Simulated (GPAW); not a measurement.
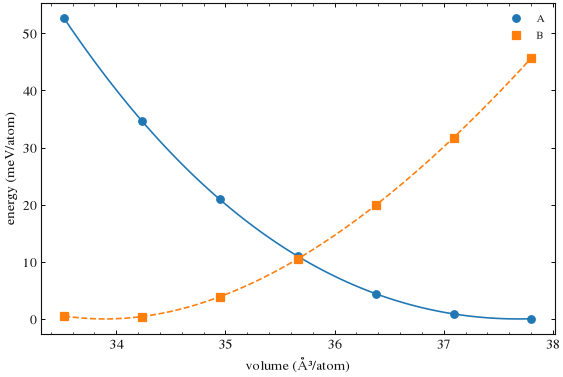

The figure compares two calculations of the energy against volume, each curve from its own zero. The first is for CdI₂, space group P-3m1 (No. 164).

The cell holds 3 atoms.

Calculation (GPAW 26.7.0): PAW DFT in plane waves, on a grid or in atomic orbitals, no spin polarisation; energies at scaled volumes of the given cell, shape and fractions fixed, counted from the fit's minimum, third-order Birch-Murnaghan fit. Level: LDA.

k mesh 6×6×3; occupations Fermi–Dirac; smearing width 0.05 eV; potentials GPAW PAW data sets (gpaw data 1.2.1); wave cutoff 600 eV; program settings basis pw.

In the second, the level changes from LDA to PBE. The second calculation uses k mesh 7×7×4.

Question: Which of A and B is the second calculation, and what did the change do?

Answer: A. The equilibrium volume rises from 33.90 to 37.69 Å³/atom (+11 %) and the bulk modulus falls from 40.5 to 29.0 GPa (−28 %). As usual, the local density approximation binds more tightly than this gradient-corrected functional.

For LDA, limits of the calculation: the atomic fractions, and in a volume scan the shape, are frozen while scaling, which makes layered, chain and framework solids too stiff.

For PBE, limits of the calculation: the fit and the printed pressures may not fully agree, or the minimum may lie near the end of the range; the atomic fractions, and in a volume scan the shape, are frozen while scaling, which makes layered, chain and framework solids too stiff.

V0 and the bulk modulus come from third-order Birch–Murnaghan fits.

Wall time of the runs with 3 atoms in the input: LDA equation of state, 2.3 min; PBE equation of state, 3.7 min. They ran on one thread of Arm Neoverse V2. The times give a sense of scale, and aren't a controlled comparison. The hosts were shared, so the times are rough.
